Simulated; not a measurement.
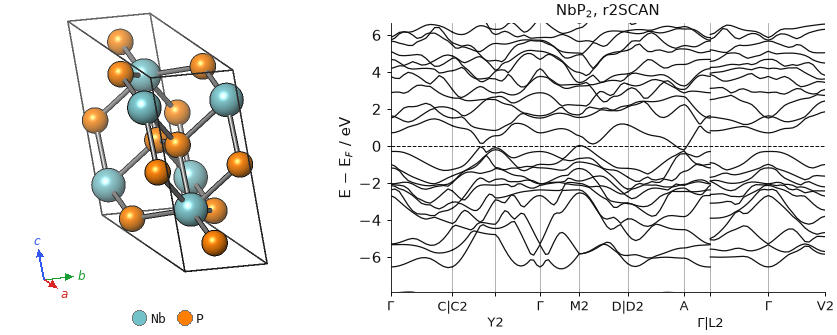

Band structure, beside the structure. Energies are counted from the Fermi level.

System: NbP2, space group C2/m (No. 12), 6 atoms in the cell.

```cif
data_structure
_symmetry_space_group_name_H-M 'P 1'
_symmetry_Int_Tables_number 1
_cell_length_a 4.7318
_cell_length_b 4.7318
_cell_length_c 7.5585
_cell_angle_alpha 117.083
_cell_angle_beta 117.083
_cell_angle_gamma 40.742
_cell_volume 96.55
loop_
_atom_site_label
_atom_site_type_symbol
_atom_site_fract_x
_atom_site_fract_y
_atom_site_fract_z
_atom_site_occupancy
Nb1 Nb 0.84016 0.84016 0.79926 1
Nb2 Nb 0.15984 0.15984 0.20074 1
P1 P 0.59683 0.59683 0.90123 1
P2 P 0.40317 0.40317 0.09877 1
P3 P 0.13323 0.13323 0.52639 1
P4 P 0.86677 0.86677 0.47361 1
```

DFT r2SCAN, scalar-relativistic, plane waves, PAW, no spin polarisation, 12×12×6 k mesh, 500 eV cutoff.

Question: Metal, semiconductor or insulator?

Answer: A metal: bands cross the Fermi level along this path.

Question: By band count a gap could open at this filling. What closes it?

Answer: The last band that the electron count would fill rises to 0.03 eV above the Fermi level at M2, leaving holes there, and the next band dips to 0.21 eV below it at A, holding electrons: an overlap of 0.24 eV, small enough to call it a semimetal.

Question: Which levels at Γ lie nearest to the Fermi level?

Answer: At Γ the nearest levels lie 0.29 eV below and 0.71 eV above the Fermi level.

Time and hardware: a run of the r2SCAN single point behind this (6 atoms in its input) took 3.1 min of wall time on one thread of Intel Xeon 6975P-C (Granite Rapids), with a peak memory of 2.2 GiB. The command was `dft run input.yaml --threads 1 --pin off --max-ram 2560MiB --backend cpu --events-out ev --progress --plain --runs-dir out`. The host was shared, so the time is rough. The program was a development build.
